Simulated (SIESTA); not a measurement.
## GaS: 7 runs along one coordinate

System: GaS (P6₃/mmc, 8 atoms in the cell).
Method: Kohn-Sham DFT of a periodic cell, PBEsol, PseudoDojo 0.4 standard, converted to PSML, no spin polarisation (SIESTA 5.4.2).

The 7 runs differ only in the geometry, by an even scaling of the cell at fixed fractional positions. The structure derives from an entry of the Crystallography Open Database.

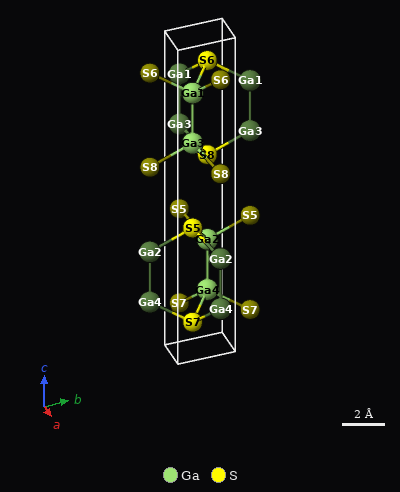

Figure 1. The structure of run 4 (ball-and-stick view of the cell of the calculation, seen slightly off an axis; neighbours outside the cell are drawn fainter; atoms are numbered from 1 in the order of the input). An atom can appear more than once, as a periodic image.

**Input of run 4**
```
SystemName                      GaS
SystemLabel                     GaS
NumberOfSpecies                 2
NumberOfAtoms                   8
%block ChemicalSpeciesLabel
  1  31 Ga
  2  16 S
%endblock ChemicalSpeciesLabel

LatticeConstant                 1.0 Ang
%block LatticeVectors
     3.5850000000     0.0000000000     0.0000000000
    -1.7925000000     3.1047010726     0.0000000000
     0.0000000000     0.0000000000    15.5000000000
%endblock LatticeVectors
AtomicCoordinatesFormat         Fractional
%block AtomicCoordinatesAndAtomicSpecies
     0.6666666667     0.3333333333     0.8300000000  1  Ga
     0.3333333333     0.6666666667     0.3300000000  1  Ga
     0.6666666667     0.3333333333     0.6700000000  1  Ga
     0.3333333333     0.6666666667     0.1700000000  1  Ga
     0.6666666667     0.3333333333     0.4000000000  2  S
     0.3333333333     0.6666666667     0.9000000000  2  S
     0.6666666667     0.3333333333     0.1000000000  2  S
     0.3333333333     0.6666666667     0.6000000000  2  S
%endblock AtomicCoordinatesAndAtomicSpecies

%block kgrid.MonkhorstPack
    7   0   0  0.0
    0   7   0  0.0
    0   0   2  0.0
%endblock kgrid.MonkhorstPack
XC.Functional                   GGA
XC.Authors                      PBEsol
PAO.BasisSize                   DZP
PAO.EnergyShift                 0.003 Ry
Mesh.Cutoff                     800 Ry
OccupationFunction              FD
ElectronicTemperature           0.05 eV
MaxSCFIterations                120
SCF.MustConverge                false
SCF.Mixer.Method                Pulay
SCF.Mixer.Weight                0.25
SCF.Mixer.History               8
SCF.DM.Tolerance                5.0e-05
SCF.H.Tolerance                 1.0e-03 eV
WriteForces                     true
Charge.Mulliken                 end
%block PAO.Basis
  Ga 4
  n=4 0 2
    6.562 0.000
  n=4 1 2
    9.354 0.000
  n=3 2 2
    3.582 0.000
  n=4 2 1
    9.354
%endblock PAO.Basis
```

Command:
```bash
siesta < GaS.fdf > GaS.out 2>&1
```

Run 6 differs from it as follows:
```diff
-     3.5850000000     0.0000000000     0.0000000000
-    -1.7925000000     3.1047010726     0.0000000000
-     0.0000000000     0.0000000000    15.5000000000
+     3.6321764627     0.0000000000     0.0000000000
+    -1.8160882313     3.1455570878     0.0000000000
+     0.0000000000     0.0000000000    15.7039707592
```

**Results, with one run withheld**

```tsv
run	volume per atom (Å³)	free energy per atom, from the lowest run given (meV)	pressure (GPa)	gap on the mesh (eV)
1	20.271	15.90	4.58	1.43
2	20.702	6.08	2.75	1.46
3	21.134	0.97	1.09	1.48
4	21.565	0.00	−0.35	1.51
5	21.996	2.80	−1.71	1.53
6	22.428	?	?	?
7	22.859	18.26	−3.90	1.34
```

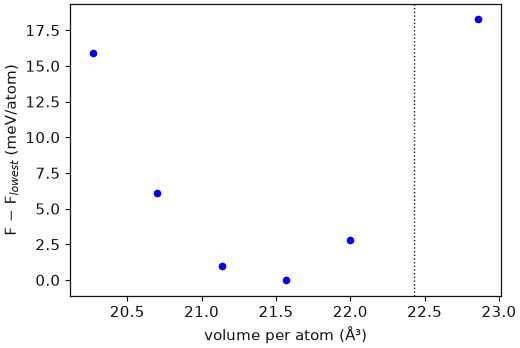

Figure 2. Free energy per atom of the runs given; the dotted line marks run 6.

What should run 6 give?

A cubic polynomial in V^(−2/3) (the Birch–Murnaghan form), fitted to the 6 runs given, misses them by at most 0.02 meV per atom. With x = V^(−2/3) − 0.12976 Å⁻², it reads F = −0.095343 + 303.37 x + 6.42e+05 x² + 6.7855e+05 x³ (meV per atom). At run 6 it gives 9.02 meV per atom, and the run itself gives 9.08. The slope of the fit gives a pressure −dF/dV of −2.89 GPa there, and the run prints −2.90 GPa. The fit has its minimum at 21.452 Å³ per atom, where V d²F/dV² gives 71.4 GPa. Cell shape and fractional positions are held, so this is the stiffness under even scaling; the relaxed bulk modulus wasn't computed and can be far lower in a crystal of layers, chains or molecules like this one. The gap on the mesh lies between 1.34 eV (run 7) and 1.53 eV (run 5); run 6 has 1.44 eV. These are gaps of this functional on this mesh, which can miss the band edges; they aren't the measured gap.

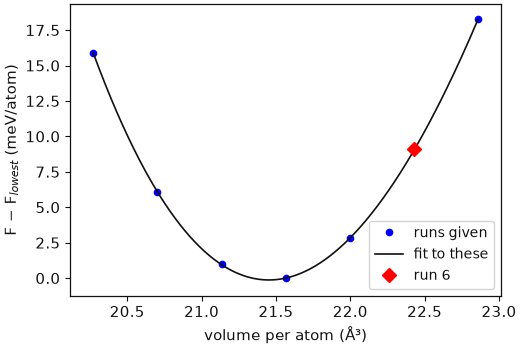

Figure 3. The fit and the withheld run.

**Some lines of the output (run 6)**
```
[...]
outcell: Cell volume (Ang**3)        :    179.4213
stepf: Fermi-Dirac step function
siesta: Etot    =     -9511.111162
siesta: FreeEng =     -9511.111162
        iscf     Eharris(eV)        E_KS(eV)     FreeEng(eV)     dDmax    Ef(eV) dHmax(eV)
siesta: E_KS(eV) =            -9512.8083
siesta: E_KS - E_eggbox =     -9512.8083
siesta: Etot    =     -9512.808265
siesta: FreeEng =     -9512.808265
siesta:         Fermi =      -4.449251
siesta: Cell volume =        179.421296 Ang**3
    Orbital volume contribution        =           9.499228 eV
```

Notes: Points of doubt noted for this run: mulliken charges mean little with such far-reaching orbitals. With a small basis of atomic orbitals these values can differ much from converged plane-wave results.

Time and hardware: 7 timed runs behind this (PBEsol single point; inputs of 8 atoms) took 3.2 to 3.8 min of wall time each (median 3.6 min), on one thread of Arm Neoverse V2. The hosts were shared with other jobs.
